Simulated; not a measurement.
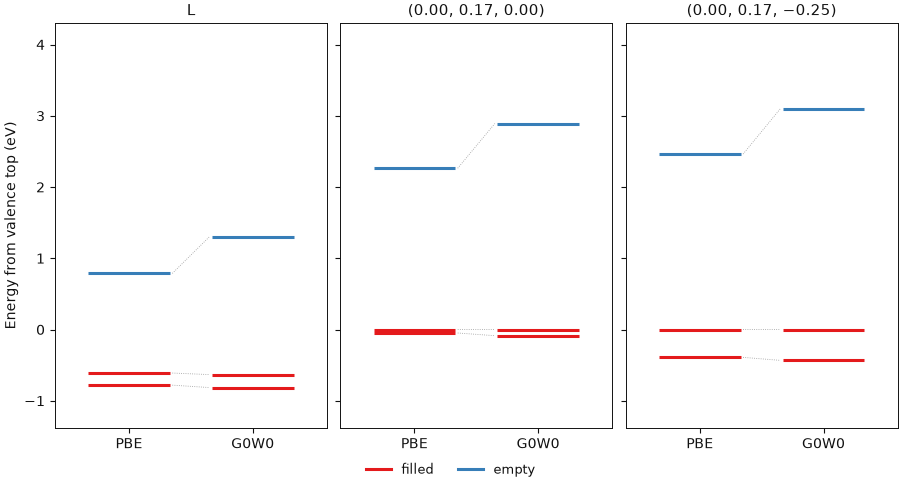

Levels at L, (0.00, 0.17, 0.00) and (0.00, 0.17, −0.25) in PBE and in G0W0, each set counted from its own valence top. Only the states that were corrected are drawn, so degenerate partners can be missing.

System: CdI2-type SnSe2, space group P-3m1 (No. 164), 3 atoms in the cell, relaxed with r2SCAN+rVV10; a = 3.825 Å, c = 6.227 Å (hexagonal axes). Starting point: PBE, built-in PAW set, no spin polarisation, no spin-orbit coupling, 6×6×4 k mesh, 420 eV cutoff, fixed occupations. Many-body step: G0W0 with empty bands 235, screening cutoff 120 eV and frequency treatment contour deformation.

> What does G0W0 do to the gap?

Over the k points that were corrected, the smallest gap goes from 0.79 eV in PBE ((0.00, 0.17, 0.00) to L) to 1.30 eV in G0W0 ((0.00, 0.17, −0.25) to L), a change of +0.51 eV (+65 %).

> What are the quasiparticle weights at the band edges?

The quasiparticle weight (renormalisation factor) lies between 0.67 and 0.77 for the top filled and first empty levels.

> Is the correction a rigid shift of the empty levels?

Counted from the valence top, the lowest empty level moves by +0.51 eV at L, +0.63 eV at (0.00, 0.17, 0.00) and +0.64 eV at (0.00, 0.17, −0.25); over the 21 points that were corrected the shifts run from +0.51 to +0.65 eV: a spread of 0.14 eV on a mean of 0.59 eV, so one scissor shift describes this level only roughly.

| k point | PBE direct gap (eV) | G0W0 direct gap (eV) |
| --- | --- | --- |
| L | 1.40 | 1.93 |
| (0.00, 0.17, 0.00) | 2.26 | 2.89 |
| (0.00, 0.17, −0.25) | 2.46 | 3.10 |

The GW screening of so narrow a gap isn't settled on this k mesh. Spin-orbit coupling is left out, which matters for Sn and Se. The k mesh is thin for GW. Bands, cutoffs and mesh are finite, so these values aren't at the basis limit.

Time and hardware: the run behind this (3 atoms in its input) needed 23 s on one NVIDIA H100 GPU, with 4 threads of AMD EPYC 7R13 (Zen 3). The host was shared, and the program was a development build.
